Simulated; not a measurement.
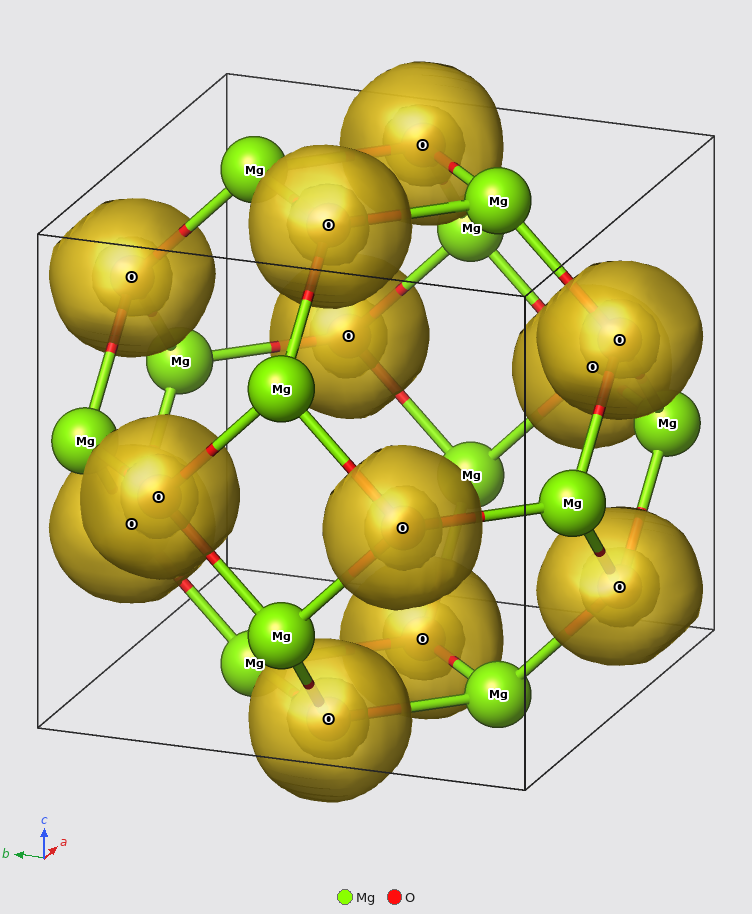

MgO. Isosurface of the ELF at 0.75 (yellow), seen at an oblique angle. Only the valence region is drawn (cores and ρ < 0.01 e/Å³ removed). Sticks mark near contacts.

Space group Pm-3n; a cell that goes back to a database of computed crystals (as listed there, or changed since), not necessarily the ambient phase; PAW files of the earlier set (soft_1).

Computed with DFT PBE, scalar-relativistic, plane waves, PAW.

In a PAW calculation such maps are meaningful between the atoms, not at the nuclei.

Where are the electrons localised?

The surface consists of six regions wrapped around O (the valence shell of each), counted in one cell of 12 atoms. Any copies at cell faces, edges or corners count once. Along the contacts the grid gives the following. Mg–O (1.99 Å): the ELF peaks at about 0.85 in the valence shell of O, 0.6 Å from its nucleus, and is about 0.35 at the midpoint (a closed-shell, largely ionic contact).

Does the calculation make it a metal, or give it a gap?

It is gapped, with a Kohn–Sham gap of 2.9 eV on the k-point mesh (the band edges may lie off the mesh, which would make the gap smaller).

Cost: a run of the PBE cell relaxation behind this (12 atoms in its input) needed 4.2 s (wall time) on 4 threads of Intel Xeon 6975P-C (Granite Rapids), with a peak memory of 0.61 GiB. The command was `dft run input.yaml --threads 4 --pin off --max-ram 8192MiB --backend cpu --events-out ev --progress --plain --runs-dir out`. The host was shared, so the time is rough. The program was a development build.
